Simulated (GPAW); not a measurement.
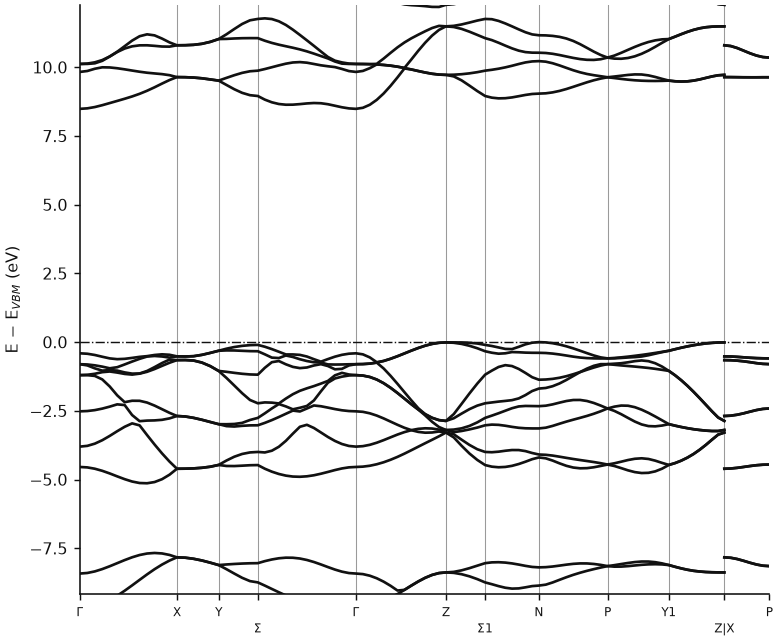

What does this figure show?

Band structure of CO₂, space group I-42d, 6 atoms in the primitive cell (a = 3.949 Å, c = 6.028 Å (tetragonal axes)). Method: r2SCAN, GPAW PAW data sets (gpaw-data 1.2.1), no spin polarisation, no spin-orbit coupling, 6×6×6 k mesh, 800 eV cutoff (GPAW 26.7.0). Energies are counted from the top of the valence band.

The bands leave a gap. The gap along this path is 8.49 eV and indirect, from the valence-band top at N to the conduction-band bottom at Γ; the smallest direct gap is 8.89 eV, at Γ. At Z the top valence band lies only 0.01 eV lower. The top valence level at N is a single band, not degenerate (spin aside). The top valence band spans 0.7 eV and the lowest conduction band 1.5 eV. The direct gaps are 9.73 eV at Z, 9.05 eV at Σ1 and 10.16 eV at X.

The PAW data sets were made with another functional. LDA, GGA and most meta-GGA functionals understate gaps. The cell is at −7 GPa in this functional. The cell comes from a database of computed structures, and whether it is the stable form of this composition wasn't checked. In reduced coordinates of the cell that was run, X is (0.5, −0.5, 0), Y is (0.5, −0.5, 0.215), Σ is (0.357, −0.357, 0.357), Z is (0.5, 0.5, −0.5), Σ1 is (0.643, 0.357, −0.357), N is (0.5, 0, 0), P is (0.75, −0.25, −0.25) and Y1 is (0.785, 0.215, −0.5).

Run time: a run of the r2SCAN band structure behind this (6 atoms in its input) took 6.7 min of wall time on one thread of Arm Neoverse V2. The host was shared with other jobs.
